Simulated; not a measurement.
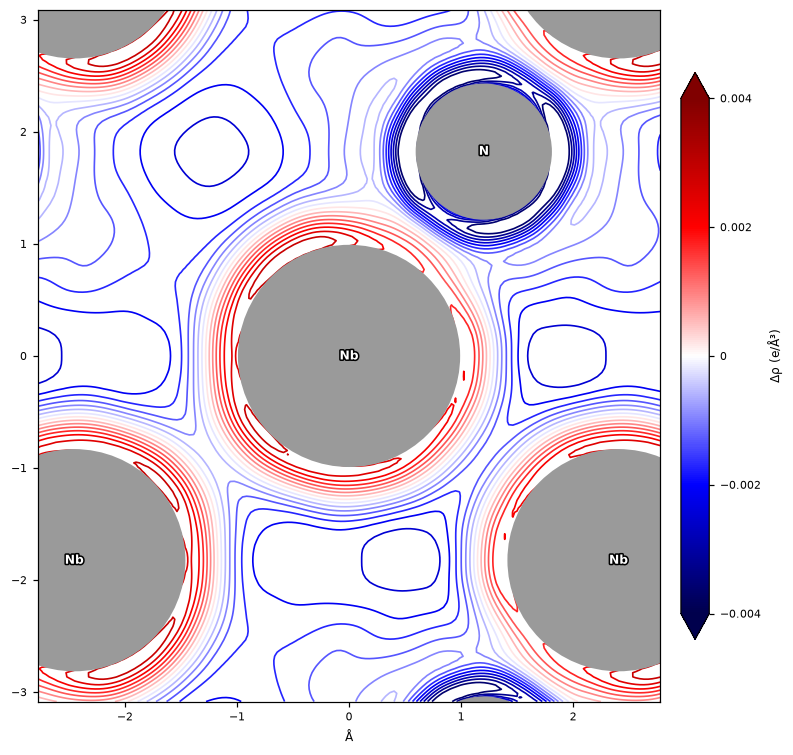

Nb$_{2}$N: difference of two self-consistent densities at the same geometry, ρ(LDA) − ρ(PBEsol), on the (110) plane of the conventional cell. Grey discs cover the cores, where the PAW densities can't be compared. Cores are masked to 1.0 Å (Nb) and 0.6 Å (N).

Space group P-3m1; not relaxed (largest force 0.5 eV/Å). The cell comes from a database of computed structures, not from a measurement.

Both runs: unnamed code, scalar-relativistic, plane waves and PAW, same cutoff, k-points and PAW files (made with PBE).

```
Nb N
1.0
     3.15742    0.00000    0.00000
    -1.57871    2.73441    0.00000
     0.00000    0.00000    4.85669
Nb N
2 1
Cartesian
  1.5787 0.9115 1.2259
  0.0000 1.8229 3.6308
  0.0000 0.0000 2.4283
```

Q: How does the change of level move the electrons?

A: Against PBEsol, and outside the masked cores, the largest gain lies at the edge of the masked core of Nb, and the largest loss lies at the edge of the masked core of N.
Bader charges are Nb +0.84 and N −1.68 e with PBEsol and Nb +0.83 and N −1.66 e with LDA.
At this volume the pressure is −10 GPa with PBEsol and −15 GPa with LDA.

Timing: of two timed runs behind this (inputs of 3 atoms), the shorter needed 33 s of wall time and the longer 35 s, on one thread of Arm Neoverse N1. Launch command: `dft run input.yaml --threads 1 --pin off --max-ram 2560MiB --backend cpu --events-out ev --progress --plain --runs-dir out`. The hosts were shared, so the times are rough. The program was a development build.
